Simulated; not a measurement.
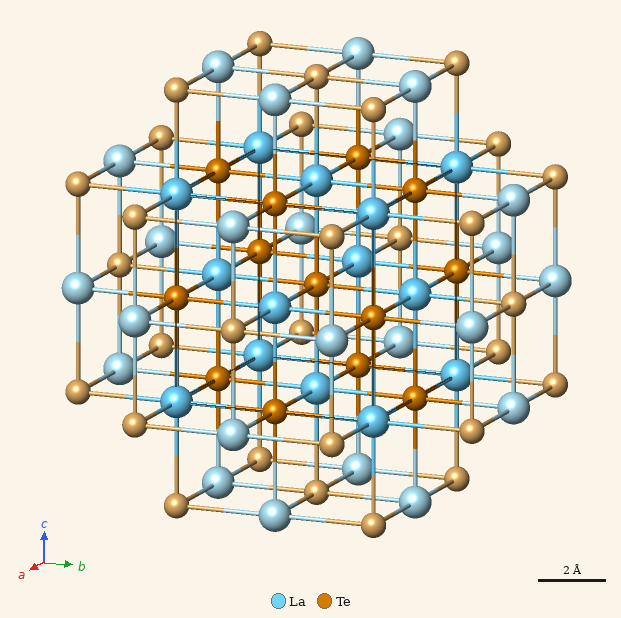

The figure gives a ball-and-stick picture of the atoms, viewed slightly off an axis. The parallelepiped is the conventional unit cell. Every bond is drawn to its end, so some atoms lie outside the box, in fainter colours.

Edges and angles: a = 6.40 Å, b = 6.40 Å, c = 6.40 Å, α = 90.00°, β = 90.00°, γ = 90.00°.

> Determine the stoichiometry.

LaTe. The cell holds 4 La, 4 Te, counting shared atoms by their share.

> Which of the 230 space groups is it?

Fm-3m (No. 225), with La on 4a and Te on 4b.

> How many neighbours does La have, and of what kind?

Six Te in an octahedral arrangement at about 3.2 Å.

> What extended units do the bonds make?

The bonds build a three-dimensional framework.

Provenance: a structure as deposited in the Crystallography Open Database. The cell was then strained or its atoms displaced on purpose. The program was used for an electronic-structure calculation on it.

Run time: the run behind this (2 atoms in its input) needed 6.3 s on one thread of Arm Neoverse V1, with a peak memory of 0.42 GiB. The host was shared, so the time is rough. The program was a development build.
